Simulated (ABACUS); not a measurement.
# TiC: geometry relaxation (part 1 of 3)

System: TiC (Fm-3m, 2 atoms in the cell).
Method: Kohn-Sham DFT of a periodic cell, BLYP, GBRV ultrasoft 1.5 PBE, no spin polarisation (ABACUS 3.10.1).

The structure derives from a Materials Project entry.

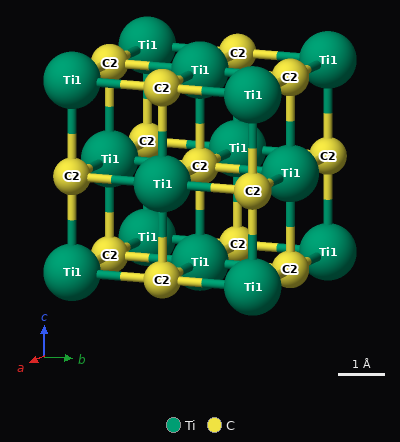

The structure as given in the input (ball-and-stick view of the cell 4 times as large as that of the calculation, set on its symmetry axes, seen slightly off an axis; atoms are numbered from 1 in the order of the input). Near neighbours in the crystal (not all of them lie inside the picture): Ti has 6 C at 2.17 Å; C has 6 Ti at 2.17 Å.

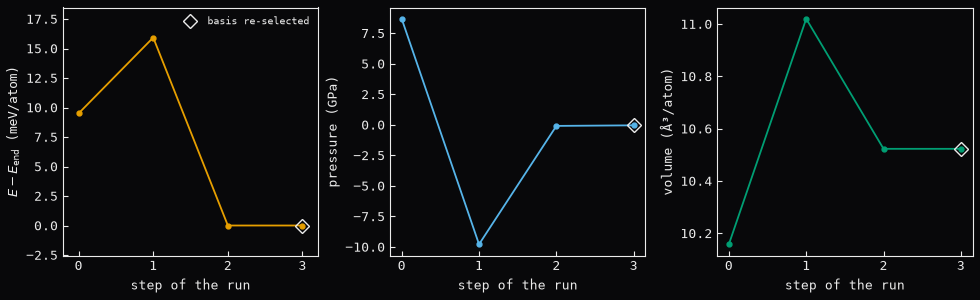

Progress of the relaxation, step by step (steps are counted from 0).

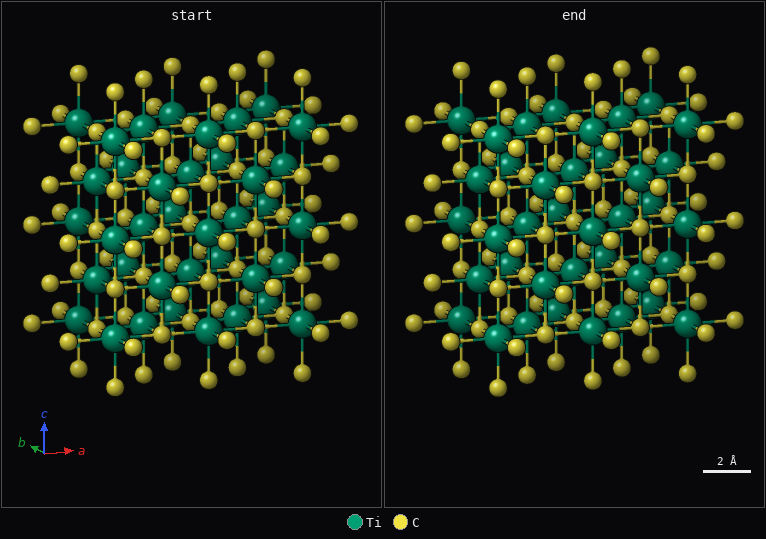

Before (left) and after (right) the relaxation, at one scale (ball-and-stick view of the cell 4 times as large as that of the calculation, set on its symmetry axes, repeated 2 × 1 × 2, with bonded neighbours outside it, seen slightly off an axis). After 2 geometry steps the energy has fallen by 9.5 meV per atom. All forces vanish by symmetry, so only the cell relaxes. Pressure: 8.68 GPa at the start and −0.04 GPa at the end. No atom moves by more than 0.005 Å relative to the cell. Cell: a = b = c 4.331 → 4.383 Å (+1.2 %). Volume +3.6 %. Among the contacts that change: Ti1–C2 2.166 → 2.191 Å. The space group stays Fm-3m (No. 225). (Atoms are counted from 1 in the order of the input.)

The input and output of the run follow.

### Input file
```python
"""ABACUS run from a structure file: ASE reads it, the script writes STRU, KPT and INPUT."""
import re
import subprocess
import spglib
from ase import Atoms
from ase.io import read
from ase.units import Bohr

atoms = read("TiC.cif")
cell, frac, numbers = spglib.standardize_cell((atoms.cell[:], atoms.get_scaled_positions(), atoms.numbers), to_primitive=True, symprec=1e-4)
atoms = Atoms(numbers=numbers, cell=cell, scaled_positions=frac, pbc=True)  # the primitive cell
atoms = atoms[(-atoms.numbers).argsort(kind="stable")]  # ABACUS lists atoms element by element
pseudo = {'Ti': 'ti_pbe_v1.4.uspp.F.UPF', 'C': 'c_pbe_v1.2.uspp.F.UPF'}
orbital = {}
magmoms = None
kmesh = [9, 9, 9]
params = {
    'suffix': 'TiC',
    'calculation': 'cell-relax',
    'basis_type': 'pw',
    'pseudo_dir': './',
    'symmetry': 1,
    'dft_functional': 'GGA_X_B88+GGA_C_LYP',
    'ecutwfc': 40,
    'pseudo_rcut': 10,
    'nspin': 1,
    'nbands': 12,
    'ks_solver': 'dav',
    'smearing_method': 'fd',
    'smearing_sigma': 0.00367493,
    'scf_thr': 1e-08,
    'scf_nmax': 100,
    'mixing_type': 'broyden',
    'mixing_beta': 0.7,
    'cal_force': 1,
    'cal_stress': 1,
    'ecutrho': 320,
    'relax_nmax': 60,
    'force_thr_ev': 0.02,
    'relax_method': 'cg',
    'out_stru': 1,
    'stress_thr': 0.5,
    'kpar': 4,
}

symbols = atoms.get_chemical_symbols()
elements = list(dict.fromkeys(symbols))
lines = ["ATOMIC_SPECIES"] + [f"{e} {atoms.get_masses()[symbols.index(e)]:.4f} {pseudo[e]}" for e in elements]
if orbital:
    lines += ["", "NUMERICAL_ORBITAL"] + [orbital[e] for e in elements]
lines += ["", "LATTICE_CONSTANT", f"{1 / Bohr:.10f}", "", "LATTICE_VECTORS"]
lines += [" ".join(f"{x:.10f}" for x in v) for v in atoms.cell]
lines += ["", "ATOMIC_POSITIONS", "Direct"]
for e in elements:
    lines += ["", e, "0.0", str(symbols.count(e))]
    for i, p in enumerate(atoms.get_scaled_positions(wrap=False)):
        if symbols[i] == e:
            mag = "" if magmoms is None else " mag " + " ".join(str(x) for x in (magmoms[i] if isinstance(magmoms[i], list) else [magmoms[i]]))
            lines.append(" ".join(f"{x:.10f}" for x in p) + " 1 1 1" + mag)
open("STRU", "w").write("\n".join(lines) + "\n")
open("KPT", "w").write("K_POINTS\n0\nGamma\n%d %d %d 0 0 0\n" % tuple(kmesh))
open("INPUT", "w").write("INPUT_PARAMETERS\n" + "".join(f"{k:<20s}{v}\n" for k, v in params.items()))

done = subprocess.run(['mpirun', '-np', '4', 'abacus'])
if done.returncode:
    raise SystemExit(done.returncode)
log = open("OUT.TiC/running_cell-relax.log").read()
print("final energy (eV):", re.findall(r"FINAL_ETOT_IS (\S+)", log))
```

### File TiC.cif
```
data_TiC
_cell_length_a 4.33143769
_cell_length_b 4.33143769
_cell_length_c 4.33143769
_cell_angle_alpha 90.00000000
_cell_angle_beta 90.00000000
_cell_angle_gamma 90.00000000
_space_group_name_H-M_alt 'Fm-3m'
_space_group_name_Hall '-F 4 2 3'
_space_group_IT_number 225
loop_
_space_group_symop_operation_xyz
'x,y,z'
'-x,-y,-z'
'-y,x,z'
'y,-x,-z'
'-x,-y,z'
'x,y,-z'
'y,-x,z'
'-y,x,-z'
'x,-y,-z'
'-x,y,z'
'-y,-x,-z'
'y,x,z'
'-x,y,-z'
'x,-y,z'
'y,x,-z'
'-y,-x,z'
'z,x,y'
'-z,-x,-y'
'z,-y,x'
'-z,y,-x'
'z,-x,-y'
'-z,x,y'
'z,y,-x'
'-z,-y,x'
'-z,x,-y'
'z,-x,y'
'-z,-y,-x'
'z,y,x'
'-z,-x,y'
'z,x,-y'
'-z,y,x'
'z,-y,-x'
'y,z,x'
'-y,-z,-x'
'x,z,-y'
'-x,-z,y'
'-y,z,-x'
'y,-z,x'
'-x,z,y'
'x,-z,-y'
'-y,-z,x'
'y,z,-x'
'-x,-z,-y'
'x,z,y'
'y,-z,-x'
'-y,z,x'
'x,-z,y'
'-x,z,-y'
'x,y+1/2,z+1/2'
'-x,-y+1/2,-z+1/2'
'-y,x+1/2,z+1/2'
'y,-x+1/2,-z+1/2'
'-x,-y+1/2,z+1/2'
'x,y+1/2,-z+1/2'
'y,-x+1/2,z+1/2'
'-y,x+1/2,-z+1/2'
'x,-y+1/2,-z+1/2'
'-x,y+1/2,z+1/2'
'-y,-x+1/2,-z+1/2'
'y,x+1/2,z+1/2'
'-x,y+1/2,-z+1/2'
'x,-y+1/2,z+1/2'
'y,x+1/2,-z+1/2'
'-y,-x+1/2,z+1/2'
'z,x+1/2,y+1/2'
'-z,-x+1/2,-y+1/2'
'z,-y+1/2,x+1/2'
'-z,y+1/2,-x+1/2'
'z,-x+1/2,-y+1/2'
'-z,x+1/2,y+1/2'
'z,y+1/2,-x+1/2'
'-z,-y+1/2,x+1/2'
'-z,x+1/2,-y+1/2'
'z,-x+1/2,y+1/2'
'-z,-y+1/2,-x+1/2'
'z,y+1/2,x+1/2'
'-z,-x+1/2,y+1/2'
'z,x+1/2,-y+1/2'
'-z,y+1/2,x+1/2'
'z,-y+1/2,-x+1/2'
'y,z+1/2,x+1/2'
'-y,-z+1/2,-x+1/2'
'x,z+1/2,-y+1/2'
'-x,-z+1/2,y+1/2'
'-y,z+1/2,-x+1/2'
'y,-z+1/2,x+1/2'
'-x,z+1/2,y+1/2'
'x,-z+1/2,-y+1/2'
'-y,-z+1/2,x+1/2'
'y,z+1/2,-x+1/2'
'-x,-z+1/2,-y+1/2'
'x,z+1/2,y+1/2'
'y,-z+1/2,-x+1/2'
'-y,z+1/2,x+1/2'
'x,-z+1/2,y+1/2'
'-x,z+1/2,-y+1/2'
'x+1/2,y,z+1/2'
'-x+1/2,-y,-z+1/2'
'-y+1/2,x,z+1/2'
'y+1/2,-x,-z+1/2'
'-x+1/2,-y,z+1/2'
'x+1/2,y,-z+1/2'
'y+1/2,-x,z+1/2'
'-y+1/2,x,-z+1/2'
'x+1/2,-y,-z+1/2'
'-x+1/2,y,z+1/2'
'-y+1/2,-x,-z+1/2'
'y+1/2,x,z+1/2'
'-x+1/2,y,-z+1/2'
'x+1/2,-y,z+1/2'
'y+1/2,x,-z+1/2'
'-y+1/2,-x,z+1/2'
'z+1/2,x,y+1/2'
'-z+1/2,-x,-y+1/2'
'z+1/2,-y,x+1/2'
'-z+1/2,y,-x+1/2'
'z+1/2,-x,-y+1/2'
'-z+1/2,x,y+1/2'
'z+1/2,y,-x+1/2'
'-z+1/2,-y,x+1/2'
'-z+1/2,x,-y+1/2'
'z+1/2,-x,y+1/2'
'-z+1/2,-y,-x+1/2'
'z+1/2,y,x+1/2'
'-z+1/2,-x,y+1/2'
'z+1/2,x,-y+1/2'
'-z+1/2,y,x+1/2'
'z+1/2,-y,-x+1/2'
'y+1/2,z,x+1/2'
'-y+1/2,-z,-x+1/2'
'x+1/2,z,-y+1/2'
'-x+1/2,-z,y+1/2'
'-y+1/2,z,-x+1/2'
'y+1/2,-z,x+1/2'
'-x+1/2,z,y+1/2'
'x+1/2,-z,-y+1/2'
'-y+1/2,-z,x+1/2'
'y+1/2,z,-x+1/2'
'-x+1/2,-z,-y+1/2'
'x+1/2,z,y+1/2'
'y+1/2,-z,-x+1/2'
'-y+1/2,z,x+1/2'
'x+1/2,-z,y+1/2'
'-x+1/2,z,-y+1/2'
'x+1/2,y+1/2,z'
'-x+1/2,-y+1/2,-z'
'-y+1/2,x+1/2,z'
'y+1/2,-x+1/2,-z'
'-x+1/2,-y+1/2,z'
'x+1/2,y+1/2,-z'
'y+1/2,-x+1/2,z'
'-y+1/2,x+1/2,-z'
'x+1/2,-y+1/2,-z'
'-x+1/2,y+1/2,z'
'-y+1/2,-x+1/2,-z'
'y+1/2,x+1/2,z'
'-x+1/2,y+1/2,-z'
'x+1/2,-y+1/2,z'
'y+1/2,x+1/2,-z'
'-y+1/2,-x+1/2,z'
'z+1/2,x+1/2,y'
'-z+1/2,-x+1/2,-y'
'z+1/2,-y+1/2,x'
'-z+1/2,y+1/2,-x'
'z+1/2,-x+1/2,-y'
'-z+1/2,x+1/2,y'
'z+1/2,y+1/2,-x'
'-z+1/2,-y+1/2,x'
'-z+1/2,x+1/2,-y'
'z+1/2,-x+1/2,y'
'-z+1/2,-y+1/2,-x'
'z+1/2,y+1/2,x'
'-z+1/2,-x+1/2,y'
'z+1/2,x+1/2,-y'
'-z+1/2,y+1/2,x'
'z+1/2,-y+1/2,-x'
'y+1/2,z+1/2,x'
'-y+1/2,-z+1/2,-x'
'x+1/2,z+1/2,-y'
'-x+1/2,-z+1/2,y'
'-y+1/2,z+1/2,-x'
'y+1/2,-z+1/2,x'
'-x+1/2,z+1/2,y'
'x+1/2,-z+1/2,-y'
'-y+1/2,-z+1/2,x'
'y+1/2,z+1/2,-x'
'-x+1/2,-z+1/2,-y'
'x+1/2,z+1/2,y'
'y+1/2,-z+1/2,-x'
'-y+1/2,z+1/2,x'
'x+1/2,-z+1/2,y'
'-x+1/2,z+1/2,-y'
loop_
_atom_site_label
_atom_site_type_symbol
_atom_site_symmetry_multiplicity
_atom_site_Wyckoff_symbol
_atom_site_fract_x
_atom_site_fract_y
_atom_site_fract_z
_atom_site_occupancy
Ti1 Ti 4 a 0.0000000000 0.0000000000 0.0000000000 1
C1 C 4 b 0.5000000000 0.0000000000 0.0000000000 1
```

### File INPUT
```
INPUT_PARAMETERS
suffix              TiC
calculation         cell-relax
basis_type          pw
pseudo_dir          ./
symmetry            1
dft_functional      GGA_X_B88+GGA_C_LYP
ecutwfc             40
pseudo_rcut         10
nspin               1
nbands              12
ks_solver           dav
smearing_method     fd
smearing_sigma      0.00367493
scf_thr             1e-08
scf_nmax            100
mixing_type         broyden
mixing_beta         0.7
cal_force           1
cal_stress          1
ecutrho             320
relax_nmax          60
force_thr_ev        0.02
relax_method        cg
out_stru            1
stress_thr          0.5
kpar                4
```

### File STRU
```
ATOMIC_SPECIES
Ti 47.8670 ti_pbe_v1.4.uspp.F.UPF
C 12.0110 c_pbe_v1.2.uspp.F.UPF

LATTICE_CONSTANT
1.8897261258

LATTICE_VECTORS
0.0000000000 2.1657188450 2.1657188450
2.1657188450 0.0000000000 2.1657188450
2.1657188450 2.1657188450 0.0000000000

ATOMIC_POSITIONS
Direct

Ti
0.0
1
0.0000000000 0.0000000000 -0.0000000000 1 1 1

C
0.0
1
0.5000000000 0.5000000000 0.5000000000 1 1 1
```

### File KPT
```
K_POINTS
0
Gamma
9 9 9 0 0 0
```

Run as:
```bash
OMP_NUM_THREADS=1 python run_abacus.py > log
```

### The program's output
```
ABACUS v3.10.1

               Atomic-orbital Based Ab-initio Computation at UStc

 ------------------------------------------------------------------------------------

 READING GENERAL INFORMATION
                           global_out_dir = OUT.TiC/
                           global_in_card = INPUT
                               pseudo_dir = ./
                              orbital_dir =
                                    DSIZE = 4
                                    GSIZE = 1

 READING UNITCELL INFORMATION
                                    ntype = 2
                  lattice constant (Bohr) = 1.88973
              lattice constant (Angstrom) = 1

 READING ATOM TYPE 1
                               atom label = Ti
                      L=0, number of zeta = 1
                      L=1, number of zeta = 1
                      L=2, number of zeta = 1
             number of atom for this type = 1

 READING ATOM TYPE 2
                               atom label = C
                      L=0, number of zeta = 1
                      L=1, number of zeta = 1
                      L=2, number of zeta = 1
             number of atom for this type = 1

                        TOTAL ATOM NUMBER = 2
DIRECT COORDINATES
    atom                   x                   y                   z     mag                  vx                  vy                  vz
taud_Ti1            0.0000000000        0.0000000000        0.0000000000  0.0000        0.0000000000        0.0000000000        0.0000000000
taud_C1            0.5000000000        0.5000000000        0.5000000000  0.0000        0.0000000000        0.0000000000        0.0000000000

                          Volume (Bohr^3) = 137.099
                             Volume (A^3) = 20.3159

 Lattice vectors: (Cartesian coordinate: in unit of a_0)
                   +0            +2.16572            +2.16572
             +2.16572                  +0            +2.16572
             +2.16572            +2.16572                  +0
 Reciprocal vectors: (Cartesian coordinate: in unit of 2 pi/a_0)
             -0.23087            +0.23087            +0.23087
             +0.23087            -0.23087            +0.23087
             +0.23087            +0.23087            -0.23087
 The esolver type has been set to : ksdft_pw

                PAO radial cut off (Bohr) = 10

 Read in pseudopotential file is ti_pbe_v1.4.uspp.F.UPF
                     pseudopotential type = US
          exchange-correlation functional = PBE
                 nonlocal core correction = 1
                        valence electrons = 12
                                     lmax = 2
                           number of zeta = 4
                     number of projectors = 6
                           L of projector = 0
                           L of projector = 0
                           L of projector = 1
                           L of projector = 1
                           L of projector = 2
                           L of projector = 2
 XC functional updated to : GGA_X_B88+GGA_C_LYP
          exchange-correlation functional = GGA_X_B88+GGA_C_LYP
                PAO radial cut off (Bohr) = 10

 Read in pseudopotential file is c_pbe_v1.2.uspp.F.UPF
                     pseudopotential type = US
          exchange-correlation functional = PBE
                 nonlocal core correction = 1
                        valence electrons = 4
                                     lmax = 1
                           number of zeta = 2
                     number of projectors = 4
                           L of projector = 0
                           L of projector = 0
                           L of projector = 1
                           L of projector = 1
 XC functional updated to : GGA_X_B88+GGA_C_LYP
          exchange-correlation functional = GGA_X_B88+GGA_C_LYP
     initial pseudo atomic orbital number = 14

 SETUP THE ELECTRONS NUMBER
            electron number of element Ti = 12
      total electron number of element Ti = 12
             electron number of element C = 4
       total electron number of element C = 4
            AUTOSET number of electrons:  = 16
                           occupied bands = 8
                                   NBANDS = 12
                                   NLOCAL = 18
```

The BLYP cell relaxation behind this (2 atoms in its input) took 21 s of wall time on 4 MPI ranks of Intel Xeon Platinum 8488C (Sapphire Rapids). The host was shared, so the time is rough.
